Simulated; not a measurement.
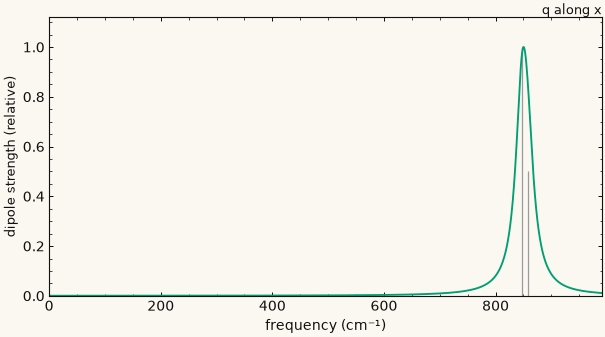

Computed with an electronic-structure code: optical phonons of an insulator on the approach to the zone centre along x, y and z with the field of polar modes, imaginary frequencies are negative; plane waves with PAW datasets. Level: LDA, no spin polarisation.

| setting | value |
| --- | --- |
| wave cutoff | 420 eV |
| k mesh | 10×10×10 |
| occupations | fixed |
| pressure | 6 GPa |

Starting cell:
```yaml
crystal:
  lattice:
    - [0.00000, 2.22130, 2.22130]
    - [2.22130, 0.00000, 2.22130]
    - [2.22130, 2.22130, 0.00000]
  atoms:
    - { symbol: B, position: [0.00000, 0.00000, 0.00000] }
    - { symbol: P, position: [0.75000, 0.75000, 0.75000] }
```

**Figure.** Polar optical modes, transverse and longitudinal, approaching the zone centre along x for BP, space group F-43m (No. 216). Lines are broadened by Lorentzians of 28 cm⁻¹ full width; the spectrum is scaled to its strongest line.

The transverse (TO, twofold) lines lie at 847.7 and the longitudinal (LO) ones at 857.6 cm⁻¹, the same along x, y and z by the cubic symmetry.

Note: a crossing between the sampled k points may be missed.

The LDA phonon run behind this took 12 s (wall time) on one thread of Intel Xeon 6975P-C (Granite Rapids), with a peak memory of 0.49 GiB. Command: `dft run input.yaml --threads 1 --pin off --max-ram 3072MiB --backend cpu --events-out ev --progress --plain --runs-dir out`. The host was shared, so the time is rough. The program was a development build.
